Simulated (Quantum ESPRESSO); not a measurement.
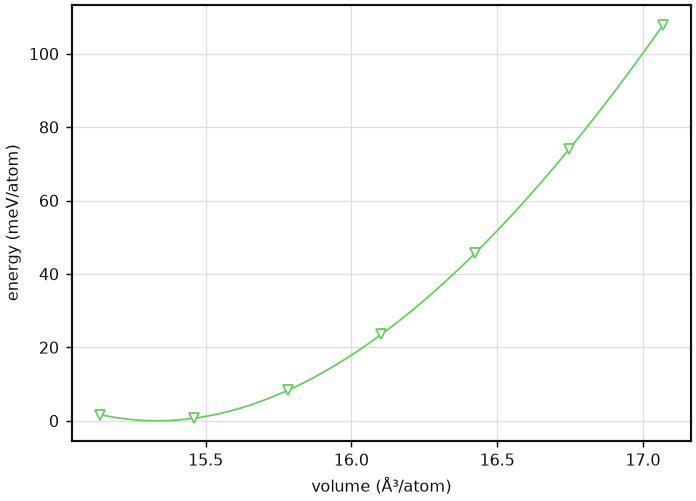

**Figure.** Energy against volume for NbP, space group I4_1md (No. 109).

A third-order Birch–Murnaghan fit gives V0 = 15.33 Å³/atom, B0 = 213 GPa and B′ = 4.3. The energy is 2 meV/atom at volume 15.14 Å³/atom and 108 meV/atom at 17.07 Å³/atom; the lowest computed point is at volume 15.46 Å³/atom (1 meV/atom).

Calculation (Quantum ESPRESSO 7.5): plane-wave DFT, no spin polarisation; energies at scaled volumes of the given cell, shape and fractions fixed, counted from the fit's minimum, third-order Birch-Murnaghan fit. Level: LDA.

- k mesh: 11×11×11
- occupations: Fermi–Dirac
- smearing width: 0.05 eV
- potentials: GBRV 1.5 LDA
- wave cutoff: 612.3 eV
- density cutoff: 4898 eV

Structure:
```cif
data_structure
_symmetry_space_group_name_H-M 'P 1'
_symmetry_Int_Tables_number 1
_cell_length_a 6.2096
_cell_length_b 6.2096
_cell_length_c 6.2096
_cell_angle_alpha 148.704
_cell_angle_beta 148.704
_cell_angle_gamma 44.848
_cell_volume 64.41
loop_
_atom_site_label
_atom_site_type_symbol
_atom_site_fract_x
_atom_site_fract_y
_atom_site_fract_z
_atom_site_occupancy
Nb1 Nb 0.24988 0.74988 0.50000 1
Nb2 Nb 0.49988 0.49988 0.00000 1
P1 P 0.83275 0.33275 0.50000 1
P2 P 0.08275 0.08275 0.00000 1
```

Limits of the calculation: the atomic fractions, and in a volume scan the shape, are frozen while scaling, which makes layered, chain and framework solids too stiff.

Cost: a run of the LDA equation of state behind this (4 atoms in its input) needed 20 min (wall time) on 2 MPI ranks of Arm Neoverse V2. The command was `OMP_NUM_THREADS=1 mpirun -n 2 pw.x -nk 2 -in pw.in > pw.out`. The host was shared, so the time is rough.
